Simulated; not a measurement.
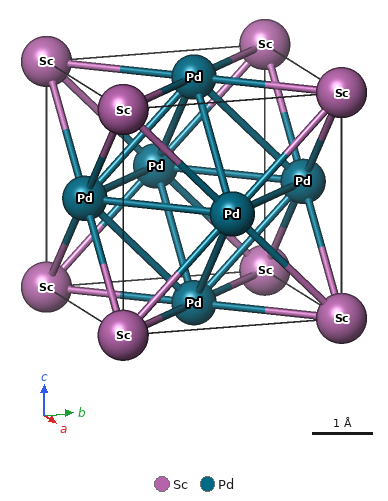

Normal modes of crystalline ScPd3, space group Pm-3m (No. 221), at the zone centre. Style: ball-and-stick. Shown: the cell of the calculation, slightly off an axis.

These are results of DFT LDA, scalar-relativistic, plane waves, PAW, not measurements.

Input
```yaml
crystal:
  lattice:
    - [3.9027291362, 0.0, 0.0]
    - [0.0, 3.9027291362, 0.0]
    - [0.0, 0.0, 3.9027291362]
  atoms:
    - { symbol: Sc, position: [0.0, 0.0, 0.0] }
    - { symbol: Pd, position: [0.0, 0.5, 0.5] }
    - { symbol: Pd, position: [0.5, 0.0, 0.5] }
    - { symbol: Pd, position: [0.5, 0.5, 0.0] }
basis:
  ecutwfc: 420
kpoints:
  mp_grid: { grid: [12, 12, 12] }
hamiltonian:
  xc: lda
scf:
  occupations: { method: fermi_dirac, width: 0.15 }
output:
  eigenvalues: true
phonons:
  method: dfpt
  eigenvectors: true
```

Run as
```bash
dft run input.yaml --threads 1 --pin off --max-ram 3072MiB --backend cpu --events-out ev --progress --plain --runs-dir out
```

The frequencies depend somewhat on the k-mesh and the smearing.

Q: Give the spectrum at this point.

A: The calculation's cell holds 4 atoms, so there are 9 optical modes, in 3 levels. The optical modes span T₂u + 2T₁u. No level is unstable.

```tsv
level	symmetry	frequency (cm⁻¹)	activity
1	T₂u	146	silent
2	T₁u	173	infrared-active
3	T₁u	223	infrared-active
```

The crystal is a metal, so free carriers screen the infrared response.

The modes drawn as arrows (one member of each degenerate set):

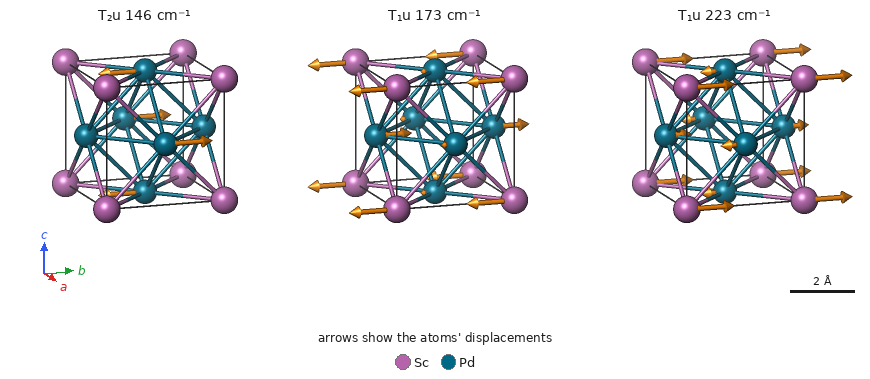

Run time: a run of the LDA phonon calculation behind this took 6.4 min of wall time on one thread of Arm Neoverse V1, with a peak memory of 2.2 GiB. The host was shared, and the program was a development build.
